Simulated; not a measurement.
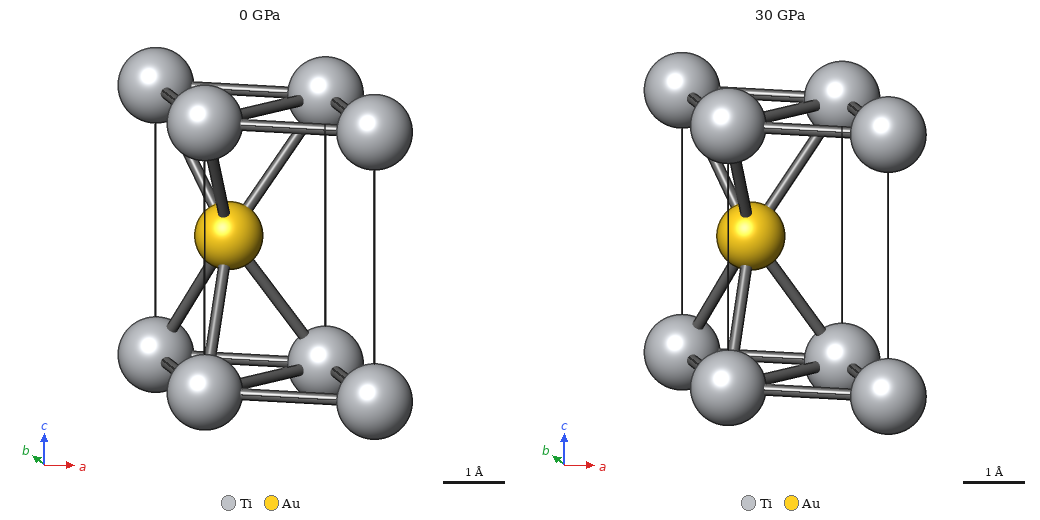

TiAu, space group P-6m2 (No. 187), relaxed (cell and atoms) under a series of hydrostatic pressures; the conventional cell is drawn at the lowest and the highest, to one scale (sticks follow a distance rule). The start was a structure listed in the Materials Project. Other forms of this composition are known.

Alike in all runs: unnamed code; functional PBEsol; potentials built-in PAW; cutoff 420 eV; k mesh 10 × 10 × 6 on the run's cell of 2 atoms; occupations fermi-dirac, width 0.05 eV; no spin polarisation; no spin-orbit coupling.

| pressure (GPa) | volume (Å³/atom) | a (Å) | c (Å) |
| --- | --- | --- | --- |
| 0.0 | 16.519 | 2.889 | 4.572 |
| 2.0 | 16.280 | 2.867 | 4.575 |
| 5.0 | 15.972 | 2.842 | 4.568 |
| 10.0 | ? | ? | ? |
| 20.0 | 14.847 | 2.763 | 4.492 |
| 30.0 | 14.292 | 2.725 | 4.446 |

Fit a third-order Birch-Murnaghan equation to the rows given and use it to fill in the volume that is left out.

The fit gives V0 = 16.51 Å³/atom, B0 = 141 GPa and B0′ = 5.5, which puts the volume at 10.0 GPa at 15.54 Å³/atom. The run gave volume 15.541 Å³/atom; a 2.811 Å; c 4.543 Å.

Which axis yields most up to 30 GPa?

The a axis: a −5.7 %, c −2.8 %, against −13.5 % in volume.

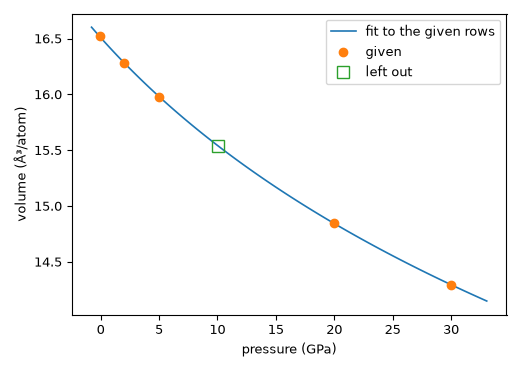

Volume against pressure, with the fit. The structure was kept in its own symmetry, so a change to another phase within this range wouldn't be seen.

Caveat: the plane-wave basis is chosen anew once the cell has moved, so the energies of steps on either side of that aren't comparable; spin-orbit coupling is left out, which matters for Au, if less for volumes and forces than for levels.

Cost: 6 timed runs behind this (PBEsol cell relaxation; inputs of 2 atoms) needed 14 to 24 s of wall time each (median 18 s), on 2 threads of AMD EPYC 7R43 (Zen 3). Launch command: `dft run input.yaml --threads 2 --pin off --max-ram 5632MiB --backend cpu --events-out ev --progress --plain --runs-dir out`. The hosts were shared with other jobs. The program was a development build.
